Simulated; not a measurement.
Consider Ti₂O.

```yaml
crystal:
  lattice:
    - [1.47648, -2.55733, 0.00000]
    - [1.47648, 2.55733, 0.00000]
    - [0.00000, 0.00000, 14.67120]
  atoms:
    - { symbol: Ti, position: [0.33333, 0.66667, 0.40655] }
    - { symbol: Ti, position: [0.33333, 0.66667, 0.76260] }
    - { symbol: Ti, position: [0.33333, 0.66667, 0.08457] }
    - { symbol: Ti, position: [0.66667, 0.33333, 0.59345] }
    - { symbol: Ti, position: [0.66667, 0.33333, 0.91543] }
    - { symbol: Ti, position: [0.66667, 0.33333, 0.23740] }
    - { symbol: O, position: [0.00000, 0.00000, 0.32197] }
    - { symbol: O, position: [0.00000, 0.00000, 0.67803] }
    - { symbol: O, position: [0.00000, 0.00000, 0.00000] }
```

Space group P-3m1; not relaxed (largest force 1.4 eV/Å); computed pressure about −3 GPa in this cell; computed without spin polarisation.

These are results of DFT PBEsol, scalar-relativistic, plane waves, PAW, not measurements.

Q: What will maps of the valence pseudo-density and electron localisation function show?

A: Ti–O (2.11 Å): the density is about 0.46 e/Å³ at the midpoint; the ELF peaks at about 0.80 in the valence shell of O, 0.6 Å from its nucleus, and is about 0.10 at the midpoint (no shared electron pair shows on this line).
Ti–Ti (2.82 Å): ρ is about 0.23 e/Å³ halfway; the ELF is about 0.30 at the midpoint: no shared electron pair shows on this line.
The ELF has a maximum of about 0.85 in the space between the atoms, 1.8 Å from four Ti atoms, on no atom or two-centre bond.

Q: Does the calculation make it a metal, or give it a gap?

A: It has no gap at the Fermi level in this calculation; for some compounds with open d or f shells that is a failure of the functional, or of the magnetic order tried, and not a property.

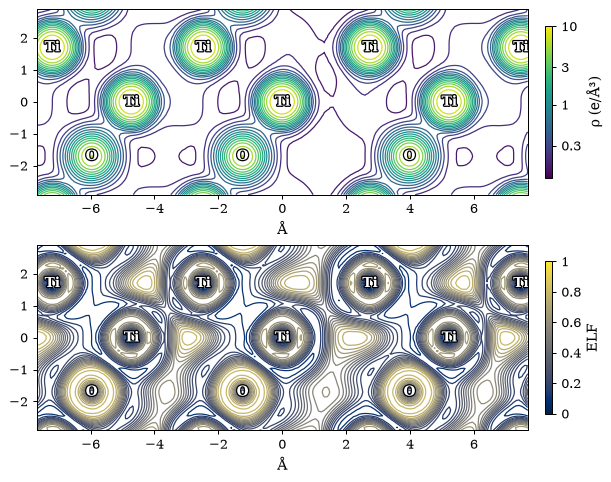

Computed valence pseudo-density and electron localisation function on the (110) plane of the conventional cell, in this order. 

Timing: the PBEsol single point behind this (9 atoms in its input) took 32 s (wall time) on 2 threads of Arm Neoverse V1, with a peak memory of 0.79 GiB. Launch command: `dft run input.yaml --threads 2 --pin off --max-ram 5120MiB --backend cpu --events-out ev --progress --plain --runs-dir out`. The host was shared with other jobs. The program was a development build.
